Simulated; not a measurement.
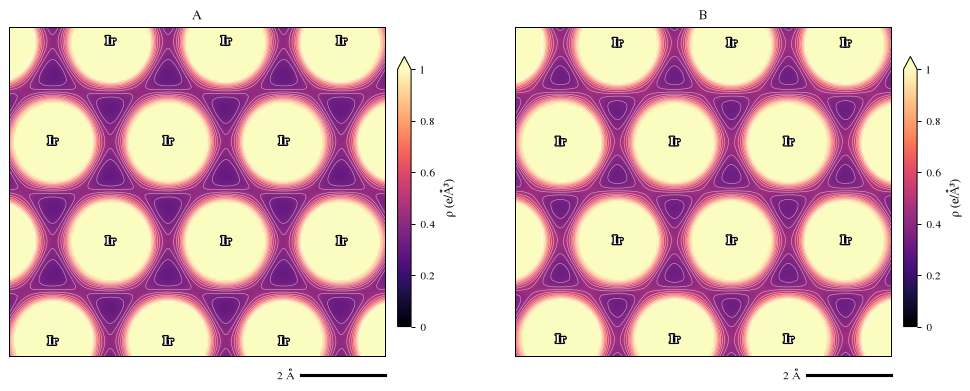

Ir. The valence pseudo-density of two cells that differ in size, on the (010) plane of each (indices in the axes of the calculation cell), at one length scale and on one colour scale; one has 14.3 and the other 14.9 Å³ an atom.

Space group Fm-3m.

Level of theory: Kohn-Sham DFT of a periodic cell, PBE, built-in PAW.

Question: Which is the denser cell? Describe the effect of the change.

Answer: Panel B is the smaller cell, by 4 % in volume. From the larger cell to the smaller, the shortest Ir–Ir contact goes from 2.76 to 2.73 Å, and the density at its midpoint from 0.41 to 0.44 e/Å³; the pressure goes from −9 to 3.5 GPa.

Of two timed runs behind this (PBE single point), the shorter took 0.77 s of wall time and the longer 0.78 s, on 2 threads of Arm Neoverse V1. The hosts were shared, and the program was a development build.
